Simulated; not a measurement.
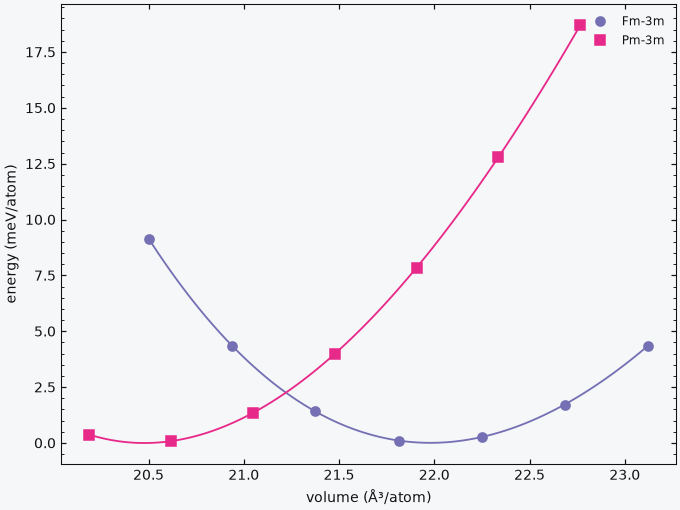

The figure shows the energy against volume, with one curve for each structure, for NaCl. Each energy curve has its own zero, so the curves don't rank the structures.

Calculation: all-electron LAPW DFT, no spin polarisation; energies at scaled volumes of the given cell, shape and fractions fixed, counted from the fit's minimum, third-order Birch-Murnaghan fit. Level: PBEsol.

| setting | value |
| --- | --- |
| k mesh | 8×8×8 |
| occupations | Fermi–Dirac |
| smearing width | 0.05 eV |
| potentials | all electron LAPW, scalar relativistic |

Order the curves by fitted equilibrium volume, smallest first.

Answer. Pm-3m 20.478, Fm-3m 21.979 Å³/atom.

Order the curves by fitted bulk modulus, smallest first.

Answer. Fm-3m 25.8, Pm-3m 28.7 GPa.

Run times: of two timed runs behind this (PBEsol equation of state), the shorter took 27 s of wall time and the longer 41 s, on one thread of Arm Neoverse N1 or Intel Xeon Platinum 8375C (Ice Lake). Shared hosts; development build.
